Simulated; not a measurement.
# Energy of Al2O3 along an even scaling of the cell

System: Al2O3 (P-3m1, 5 atoms in the cell).
Method: Kohn-Sham DFT of a periodic cell, PBEsol, all-electron LAPW, scalar-relativistic, no spin polarisation.

The 7 runs differ only in the geometry, by an even scaling of the cell at fixed fractional positions. The structure derives from a Materials Project entry.

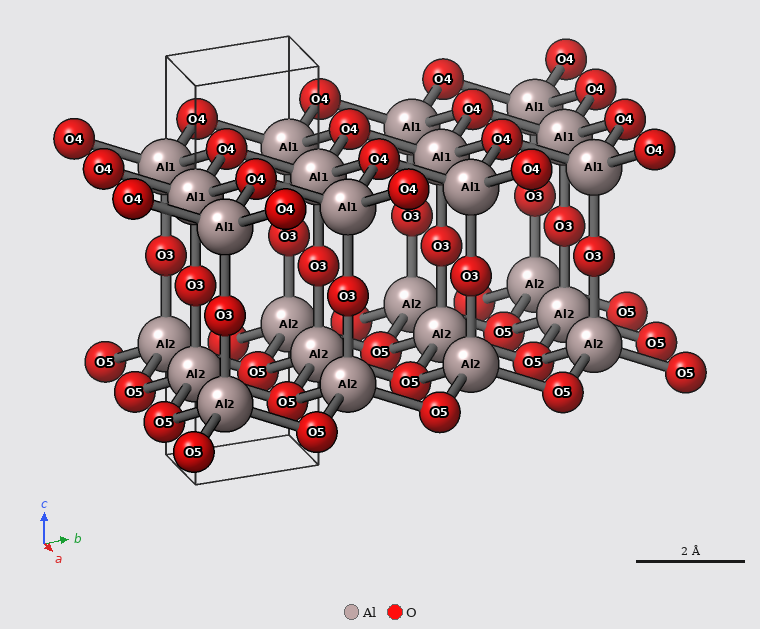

Figure 1. The structure of run 4 (ball-and-stick view of the cell of the calculation, repeated 2 × 3 × 1, seen slightly off an axis; bonded neighbours outside the cell are drawn too; atoms are numbered from 1 in the order of the input).

**Input of run 4**
```yaml
crystal:
  lattice:
    - [3.017482544, 0.0, 0.0]
    - [-1.508741272, 2.6132165386, 0.0]
    - [0.0, 0.0, 7.5746360022]
  atoms:
    - { symbol: Al, position: [0.0, 0.0, 0.722049] }
    - { symbol: Al, position: [0.0, 0.0, 0.277951] }
    - { symbol: O, position: [0.0, 0.0, 0.5] }
    - { symbol: O, position: [0.6666666667, 0.3333333333, 0.800546] }
    - { symbol: O, position: [0.3333333333, 0.6666666667, 0.199454] }
kpoints:
  mp_grid: { grid: [10, 10, 4] }
scf:
  occupations: { method: fermi_dirac, width: 0.05 }
hamiltonian:
  xc: pbesol
  pseudopotentials: { kind: all_electron, lapw: { basis_error: 0.002 } }
output:
  forces: true
  stress: true
  eigenvalues: true
```

Command:
```bash
dft run input.yaml --threads 4 --pin off --max-ram 12288MiB --backend cpu --events-out ev --progress --plain --runs-dir out
```

Lattice vectors (Å) and fractional positions of run 4:
```
   3.017483    0.000000    0.000000
  -1.508741    2.613217    0.000000
   0.000000    0.000000    7.574636
Al  0.000000  0.000000  0.722049
Al  0.000000  0.000000  0.277951
O   0.000000  0.000000  0.500000
O   0.666667  0.333333  0.800546
O   0.333333  0.666667  0.199454
```

Run 6 differs from it as follows:
```diff
-    - [3.017482544, 0.0, 0.0]
-    - [-1.508741272, 2.6132165386, 0.0]
-    - [0.0, 0.0, 7.5746360022]
+    - [3.0571908153, 0.0, 0.0]
+    - [-1.5285954077, 2.6476049103, 0.0]
+    - [0.0, 0.0, 7.6743136961]
```

**Results, with one run withheld**

```tsv
run	volume per atom (Å³)	free energy per atom, from the lowest run given (meV)	pressure (GPa)	gap on the mesh (eV)
1	11.229	9.44	7.08	2.68
2	11.468	1.91	3.11	2.53
3	11.707	0.00	−0.48	2.38
4	11.946	3.17	−3.71	2.24
5	12.185	10.93	−6.63	2.10
6	12.424	?	?	?
7	12.662	38.47	−11.65	1.84
```

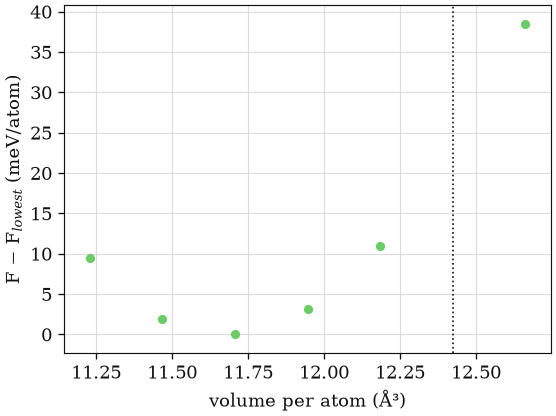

Figure 2. Free energy per atom of the runs given; the dotted line marks run 6.

Fit the runs given and predict run 6.

A cubic polynomial in V^(−2/3) (the Birch–Murnaghan form), fitted to the 6 runs given, misses them by under 0.01 meV per atom. With x = V^(−2/3) − 0.19238 Å⁻², it reads F = 1.3346 − 1424.1 x + 3.6633e+05 x² − 92341 x³ (meV per atom). At run 6 it gives 22.85 meV per atom, and the run itself gives 22.83. The slope of the fit gives a pressure −dF/dV of −9.30 GPa there, and the run prints −9.27 GPa. The fit has its minimum at 11.674 Å³ per atom, where V d²F/dV² gives 169 GPa. Cell shape and fractional positions are held, so this is the stiffness under even scaling; the relaxed bulk modulus wasn't computed and can be far lower in a crystal of layers, chains or molecules like this one. The gap on the mesh goes, without turning, from 2.68 eV in run 1 to 1.84 eV in run 7; run 6 has 1.97 eV. These are gaps of this functional on this mesh, which can miss the band edges; they aren't the measured gap.

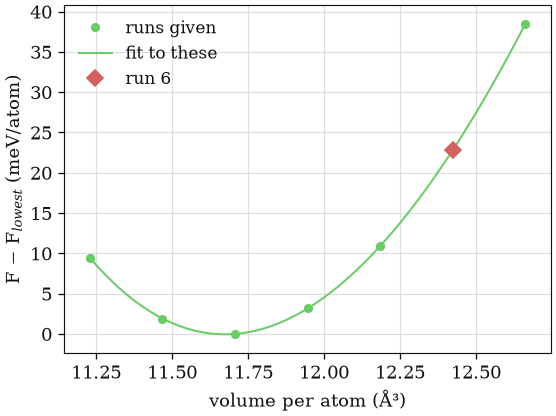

Figure 3. The fit and the withheld run.

**Output, shortened to warnings, some set-up lines, iterations and results (run 6)**
```
Basis set: ecut = 455.529620915694 eV, 1395 PW (Γ), exchange–correlation at level 2
Symmetry: 12 space group operations
k-points: 50 of 400
Initial density: superposition of atomic densities (chi_scale 0.1, normalization cell, long waves kept (reshape's long-wave potential 0.23 eV rms))
[...]
SCF iter   1: F=—  HF=-19325.883250 eV  |F-HF|=—  |Δ(HF+E_count)|=         —  Δρ=1.29e-1  dr2=1.20e1  ethr=2.61e-2  ⟨swp⟩=2.0  Hψ=9599  notcnv=0
SCF iter   2: F=—  HF=-19321.002955 eV  |F-HF|=—  |Δ(HF+E_count)|=    4.88e0  Δρ=3.07e-2  dr2=5.40e-1  ethr=1.17e-3  ⟨swp⟩=2.4  Hψ=7511  notcnv=0
SCF iter   3: F=—  HF=-19320.757269 eV  |F-HF|=—  |Δ(HF+E_count)|=         —  Δρ=2.45e-2  dr2=5.17e-1  ethr=1.17e-3  ⟨swp⟩=3.0  Hψ=4434  notcnv=0
SCF iter   4: F=—  HF=-19320.671441 eV  |F-HF|=—  |Δ(HF+E_count)|=   8.58e-2  Δρ=4.55e-3  dr2=1.26e-2  ethr=1.12e-3  ⟨swp⟩=2.9  Hψ=4191  notcnv=0
SCF iter   5: F=—  HF=-19320.672071 eV  |F-HF|=—  |Δ(HF+E_count)|=   6.30e-4  Δρ=2.52e-3  dr2=3.58e-3  ethr=2.74e-5  ⟨swp⟩=3.0  Hψ=4570  notcnv=0
SCF iter   6: F=—  HF=-19320.671361 eV  |F-HF|=—  |Δ(HF+E_count)|=   7.10e-4  Δρ=4.90e-4  dr2=2.18e-4  ethr=7.78e-6  ⟨swp⟩=3.0  Hψ=4160  notcnv=0
SCF iter   7: F=—  HF=-19320.671624 eV  |F-HF|=—  |Δ(HF+E_count)|=   2.63e-4  Δρ=1.30e-4  dr2=1.14e-5  ethr=4.73e-7  ⟨swp⟩=3.0  Hψ=4386  notcnv=0
SCF iter   8: F=—  HF=-19320.671656 eV  |F-HF|=—  |Δ(HF+E_count)|=   3.20e-5  Δρ=2.73e-5  dr2=6.47e-7  ethr=2.48e-8  ⟨swp⟩=3.0  Hψ=4458  notcnv=0
SCF iter   9: F=-19320.671657 eV  HF=-19320.671657 eV  |F-HF|=1.01e-7  |Δ(HF+E_count)|=   7.41e-7  Δρ=8.08e-6  dr2=6.22e-8  ethr=1.41e-9  ⟨swp⟩=3.0  Hψ=4288  notcnv=0
SCF 1 converged in 9 iterations: F = -19320.671657 eV  dr2 = 6.22e-8
SCF converged after 9 iterations
Free energy (F): -19320.671657 eV
Harris-Foulkes:  -19320.671657 eV  (|F-HF|=1.01e-7)
Internal energy: -19320.671657 eV  (E = F + TS)
E sigma→0 (E₀):  -19320.671657 eV
Fermi energy:    6.592829 eV
--- Per-component energies (eV) ---
  E_band       = -4104.498180
  E_kinetic    = 19320.853026
  E_xc         = -1667.897062
  E_electrostatic = -36973.627620  (all electrons and nuclei)
  E_smearing   = -0.000000  (= −TS)
  E_closure    = 0.000000  (closes the sum)
  E_atoms      = -19283.036434  (free atoms, spherical and without spin; not in F)
  Σ components = -19320.671657   (vs F -19320.671657, Δ=0.00e0)
  Basis errors (estimates in eV, not in F): energy 1.0e-3 per atom: plane waves 9.3e-4 (5.9e-4 summed), levels above the bands 9.1e-78, relativity 9.5e-8, radial functions 8.6e-5, core shells 2.4e-10; eigenvalues (radial functions only) 1.1e-5; not estimated: angular momenta, meshes, grids; target …
--- Forces (eV/Å), atoms counted from 1 ---
  atom   1  Al     0.00000000     0.00000000    -0.48967768
  atom   2  Al    -0.00000000    -0.00000000     0.48967768
  atom   3  O      0.00000000     0.00000000     0.00000000
  atom   4  O     -0.00000000     0.00000000    -0.49156027
  atom   5  O      0.00000000    -0.00000000     0.49156027
  max |Σ_I F_I| component: 9.25e-18 eV/Å
--- Stress (GPa, compression-positive) ---
       -9.063603       0.000000      -0.000000
        0.000000      -9.063603       0.000000
       -0.000000       0.000000      -9.683259
  P = ⅓ Tr σ = -9.2702 GPa (-92.702 kbar)
```

Timing: 7 timed runs behind this (PBEsol single point; inputs of 5 atoms) took 6.9 to 8 s of wall time each (median 7.3 s), on 4 threads of Intel Xeon Platinum 8488C (Sapphire Rapids). The hosts were shared, so the times are rough. The program was a development build.
